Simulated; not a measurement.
# Band-structure calculation of Zr3Al2 (part 2 of 2)

Zr3Al2 (20 atoms in the cell); DFT r2SCAN, scalar-relativistic, plane waves, PAW, no spin polarisation; cutoff 500 eV, 6×6×6 k-mesh, Gaussian smearing of 0.1 eV. The structure derives from a Materials Project entry.

## Output, continued
```
  k-point 2: bands = ["-38.7977", "-38.7906", "-38.7840", "-38.7815", "-38.5673", "-38.5673", "-38.5657", "-38.5634", "-38.5299", "-38.5275", "-38.5192", "-38.5192", "-16.3072", "-16.2717", "-16.2717", "-16.2156", "-16.2156", "-16.2011", "-16.1719", "-16.1719", "-16.1438", "-16.1438", "-16.1417", "-16.0956", "-16.0591", "-16.0392", "-15.9753", "-15.9753", "-15.9687", "-15.9603", "-15.9300", "-15.9292", "-15.8731", "-15.8591", "-15.8439", "-15.8439", "-15.8261", "-15.8261", "-15.8220", "-15.8157", "-15.8142", "-15.8142", "-15.8008", "-15.7869", "-15.7811", "-15.7811", "-15.7586", "-15.7586", "3.6817", "4.6079", "5.4484", "5.5823", "6.4316", "6.4316", "7.4941", "7.4941", "8.4532", "8.5840", "8.6453", "8.6515", "8.7930", "9.1693", "9.3571", "9.3571", "9.4226", "9.4226", "9.4246", "9.6749", "9.7999", "10.4002", "10.4027", "10.5621", "10.5621", "10.8787", "10.8787", "10.8870", "10.9849", "10.9983", "10.9983", "11.0895", "11.1438", "11.1824", "11.3263", "11.6288", "11.6476", "11.6476", "11.8449", "11.8650", "11.9882", "11.9882", "12.2735", "12.2735", "13.1177", "13.1177", "13.3425", "13.4087", "13.4087", "13.5202", "13.9020", "14.1396", "14.2888", "14.2888", "14.3795", "14.5611", "14.5759", "14.5759", "14.5860", "14.7643", "14.8125", "14.9812", "15.0257", "15.0445", "15.0445", "15.3123", "15.4037", "15.4628", "15.4628", "15.6432", "15.6482", "15.8682", "16.3292", "16.5100", "16.5100", "16.7403", "16.9640", "17.0857", "17.1948", "17.1948", "17.7527", "17.7885", "17.7885", "18.2113", "18.3771", "18.3771"]
  k-point 39: bands = ["-38.7894", "-38.7894", "-38.7875", "-38.7875", "-38.5679", "-38.5679", "-38.5634", "-38.5634", "-38.5304", "-38.5304", "-38.5182", "-38.5182", "-16.2465", "-16.2465", "-16.2133", "-16.2133", "-16.2105", "-16.2105", "-16.1726", "-16.1726", "-16.1719", "-16.1719", "-16.1666", "-16.1666", "-16.0230", "-16.0230", "-15.9844", "-15.9844", "-15.9610", "-15.9610", "-15.9069", "-15.9069", "-15.8665", "-15.8665", "-15.8626", "-15.8626", "-15.8245", "-15.8245", "-15.8101", "-15.8101", "-15.8100", "-15.8100", "-15.8034", "-15.8034", "-15.7946", "-15.7946", "-15.7712", "-15.7712", "4.5624", "4.5624", "5.3813", "5.3813", "6.0981", "6.0981", "6.6046", "6.6046", "8.6178", "8.6178", "8.8025", "8.8025", "9.1870", "9.1870", "9.4113", "9.4113", "10.0895", "10.0895", "10.1580", "10.1580", "10.4661", "10.4661", "10.4911", "10.4911", "10.6038", "10.6038", "10.6710", "10.6710", "10.8275", "10.8275", "11.0754", "11.0754", "11.3073", "11.3073", "11.3595", "11.3595", "11.3833", "11.3833", "11.4935", "11.4935", "11.6969", "11.6969", "11.8875", "11.8875", "13.5888", "13.5888", "13.8743", "13.8743", "13.8995", "13.8995", "13.9179", "13.9179", "14.0466", "14.0466", "14.2278", "14.2278", "14.6625", "14.6625", "14.7566", "14.7566", "14.8861", "14.8861", "15.1210", "15.1210", "15.2867", "15.2867", "15.3197", "15.3197", "15.4320", "15.4320", "15.6416", "15.6416", "16.8238", "16.8238", "16.9637", "16.9637", "17.1692", "17.1692", "17.3954", "17.3954", "17.7646", "17.7646", "17.8829", "17.8829", "17.9336", "17.9336"]
--- Löwdin populations: 20 sites ---
  site symbol       q [e]
     0     Zr     11.5442
     1     Zr     11.5442
     2     Zr     11.5442
     3     Zr     11.5442
     4     Zr     11.6189
     5     Zr     11.6189
     6     Zr     11.6189
     7     Zr     11.6189
     8     Zr     11.6670
     9     Zr     11.6670
    10     Zr     11.6670
    11     Zr     11.6670
    12     Al      3.4513
    13     Al      3.4513
    14     Al      3.4513
    15     Al      3.4513
    16     Al      3.4513
    17     Al      3.4513
    18     Al      3.4513
    19     Al      3.4513
  spilling = 0.006365 (of n_electrons = 168.000000)
```

## File populations.tsv
```
# site	symbol	l	j	q
# orbitals = lowdin
# n_electrons = 168.000000
# spilling = 0.006365
0	Zr	0_4S	-	1.938016
0	Zr	0_5S	-	0.649776
0	Zr	1_4P	-	5.982616
0	Zr	2_4D	-	2.973802
1	Zr	0_4S	-	1.938016
1	Zr	0_5S	-	0.649776
1	Zr	1_4P	-	5.982616
1	Zr	2_4D	-	2.973802
2	Zr	0_4S	-	1.938016
2	Zr	0_5S	-	0.649776
2	Zr	1_4P	-	5.982616
2	Zr	2_4D	-	2.973802
3	Zr	0_4S	-	1.938016
3	Zr	0_5S	-	0.649776
3	Zr	1_4P	-	5.982616
3	Zr	2_4D	-	2.973802
4	Zr	0_4S	-	1.915982
4	Zr	0_5S	-	0.538130
4	Zr	1_4P	-	5.977557
4	Zr	2_4D	-	3.187222
5	Zr	0_4S	-	1.915982
5	Zr	0_5S	-	0.538130
5	Zr	1_4P	-	5.977557
5	Zr	2_4D	-	3.187222
6	Zr	0_4S	-	1.915982
6	Zr	0_5S	-	0.538130
6	Zr	1_4P	-	5.977557
6	Zr	2_4D	-	3.187222
7	Zr	0_4S	-	1.915982
7	Zr	0_5S	-	0.538130
7	Zr	1_4P	-	5.977557
7	Zr	2_4D	-	3.187222
8	Zr	0_4S	-	1.912133
8	Zr	0_5S	-	0.558154
8	Zr	1_4P	-	5.973793
8	Zr	2_4D	-	3.222906
9	Zr	0_4S	-	1.912133
9	Zr	0_5S	-	0.558154
9	Zr	1_4P	-	5.973793
9	Zr	2_4D	-	3.222906
10	Zr	0_4S	-	1.912133
10	Zr	0_5S	-	0.558154
10	Zr	1_4P	-	5.973793
10	Zr	2_4D	-	3.222906
11	Zr	0_4S	-	1.912133
11	Zr	0_5S	-	0.558154
11	Zr	1_4P	-	5.973793
11	Zr	2_4D	-	3.222906
12	Al	0_3S	-	0.938271
12	Al	1_3P	-	2.513019
13	Al	0_3S	-	0.938271
13	Al	1_3P	-	2.513019
14	Al	0_3S	-	0.938271
14	Al	1_3P	-	2.513019
15	Al	0_3S	-	0.938271
15	Al	1_3P	-	2.513019
16	Al	0_3S	-	0.938271
16	Al	1_3P	-	2.513019
17	Al	0_3S	-	0.938271
17	Al	1_3P	-	2.513019
18	Al	0_3S	-	0.938271
18	Al	1_3P	-	2.513019
19	Al	0_3S	-	0.938271
19	Al	1_3P	-	2.513019
```

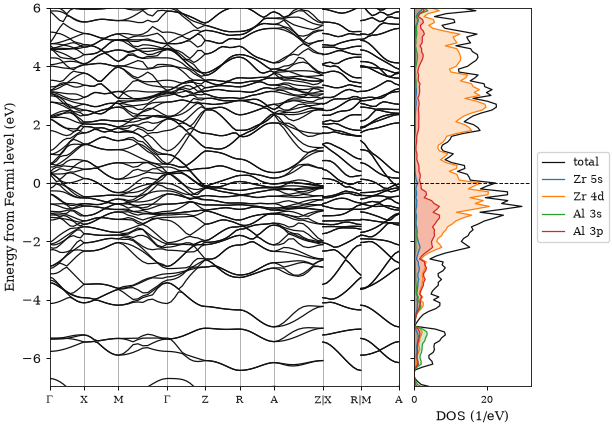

*Band structure along Γ–X–M–Γ–Z–R–A–Z|X–R|M–A and density of states (projected on Löwdin-orthogonalised atomic shells), with energies from the Fermi level.*

Bands cross the Fermi level: a metal at this level of theory.

This output came from the following input.

## Input file
```yaml
crystal:
  lattice:
    - [7.6680328497, 0.0, 0.0]
    - [0.0, 7.6680328497, 0.0]
    - [0.0, 0.0, 6.9630077163]
  atoms:
    - { symbol: Zr, position: [0.0, 0.5, 0.75] }
    - { symbol: Zr, position: [0.0, 0.5, 0.25] }
    - { symbol: Zr, position: [0.5, 0.0, 0.75] }
    - { symbol: Zr, position: [0.5, 0.0, 0.25] }
    - { symbol: Zr, position: [0.1585988974, 0.1585988974, 0.0] }
    - { symbol: Zr, position: [0.6585988974, 0.3414011026, 0.5] }
    - { symbol: Zr, position: [0.3414011026, 0.6585988974, 0.5] }
    - { symbol: Zr, position: [0.8414011026, 0.8414011026, 0.0] }
    - { symbol: Zr, position: [0.6971768297, 0.3028231703, 0.0] }
    - { symbol: Zr, position: [0.8028231703, 0.8028231703, 0.5] }
    - { symbol: Zr, position: [0.1971768297, 0.1971768297, 0.5] }
    - { symbol: Zr, position: [0.3028231703, 0.6971768297, 0.0] }
    - { symbol: Al, position: [0.3792755651, 0.3792755651, 0.7845162507] }
    - { symbol: Al, position: [0.8792755651, 0.1207244349, 0.2845162507] }
    - { symbol: Al, position: [0.1207244349, 0.8792755651, 0.2845162507] }
    - { symbol: Al, position: [0.6207244349, 0.6207244349, 0.7845162507] }
    - { symbol: Al, position: [0.1207244349, 0.8792755651, 0.7154837493] }
    - { symbol: Al, position: [0.8792755651, 0.1207244349, 0.7154837493] }
    - { symbol: Al, position: [0.3792755651, 0.3792755651, 0.2154837493] }
    - { symbol: Al, position: [0.6207244349, 0.6207244349, 0.2154837493] }
basis:
  ecutwfc: 500
kpoints:
  mp_grid: { grid: [6, 6, 6] }
  band_path:
    path:
      - [[0.0, 0.0, 0.0], [0.0, 0.5, 0.0], [0.5, 0.5, 0.0], [0.0, 0.0, 0.0], [0.0, 0.0, 0.5], [0.0, 0.5, 0.5], [0.5, 0.5, 0.5], [0.0, 0.0, 0.5]]
      - [[0.0, 0.5, 0.0], [0.0, 0.5, 0.5]]
      - [[0.5, 0.5, 0.0], [0.5, 0.5, 0.5]]
    npoints: 10
hamiltonian:
  xc: r2scan
scf:
  occupations: { method: gaussian, width: 0.1 }
  n_extra_bands: 50
output:
  forces: true
  stress: true
  eigenvalues: true
  populations: true
  dos: { projected: true, de: 0.02, nscf_kmesh: { grid: [9, 9, 9] } }
  bader: false
```

Run as:
```bash
dft run input.yaml --threads 8 --pin off --max-ram 22528MiB --backend cpu --events-out ev --progress --plain --runs-dir out
```

## Key numbers

```json
{"quantity": "outcome", "value": "converged"}
{"quantity": "space group (tolerance 0.01 Å)", "value": "P4₂/mnm (136)"}
{"quantity": "electrons treated", "value": "168"}
{"quantity": "free energy", "value": "−54672.6086 eV"}
{"quantity": "Fermi energy", "value": "11.529 eV"}
{"quantity": "gap on the k-point mesh", "value": "none (metallic)"}
{"quantity": "pressure", "value": "0.01 GPa"}
{"quantity": "largest force (length of the vector)", "value": "0.003 eV/Å"}
{"quantity": "hardware", "value": "8 threads of Intel Xeon (Sapphire Rapids), 64 GiB of memory available, shared host"}
{"quantity": "wall time", "value": "71 s (CPU time 9.3 min)"}
{"quantity": "peak memory", "value": "6.3 GiB"}
```
